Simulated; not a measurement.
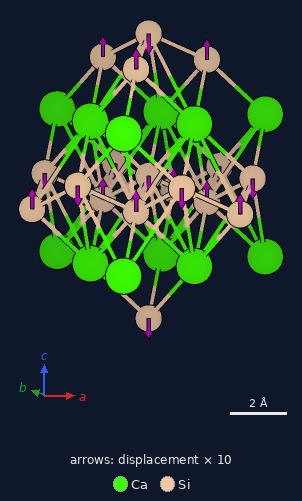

A relaxation of crystalline CaSi$_{2}$ (set up in P-3m1) (coarse preliminary run). The starting structure is drawn; purple arrows show the displacements (the part carried along by the change of the cell is left out), 10 times their true length.

Style: ball-and-stick. Shown: the atoms within 5.8 Å of the atom that moves most (axes of the cell of the calculation), slightly off an axis.

The calculation used an electronic-structure code, DFT r2SCAN, scalar-relativistic, plane waves, PAW. Set-up: plane-wave cutoff 500 eV; k-point mesh 6 × 6 × 4; occupations gaussian; smearing width 0.1 eV; no spin polarisation; cell and atoms relaxed; force threshold 0.05 eV/Å; at most 80 steps.

### Atoms of which element are displaced furthest, and by how much?

Silicon: up to 0.079 Å, against 0.000 Å for calcium.

### What happened in the run?

The largest moves relative to the cell, 0.079 Å, are those of Si atoms. Ca stays in place. The drawn cell changes as follows: a = b 3.850 → 3.881 Å (+0.8 %), c 5.200 → 4.933 Å (−5.1 %); the volume changes by −3.6 %. Among the contacts that change: Ca–Si 3.831 → 3.649 Å, Si–Si 2.454 → 2.389 Å, Ca–Si 3.044 → 3.039 Å. Bond angles that change, for instance: Si–Si–Si 103.3° → 108.7°, Ca–Si–Si 162.0° → 157.8°, Ca–Si–Si 87.6° → 83.6°. The space group stays P-3m1 (No. 164). After 3 accepted moves (4 points after the start) the energy has fallen by 37.0 meV per atom. The largest force component goes from 0.98 to 0.022 eV/Å. The pressure goes from −1.65 to −0.02 GPa. The SCF was repeated once at an unchanged geometry on a basis and grid sized afresh for the cell, which shifted the energy by 0.1 meV per atom at most.

Time and hardware: the r2SCAN cell relaxation behind this (3 atoms in its input) took 13 s of wall time on one thread (processor not recorded). The program was a development build.
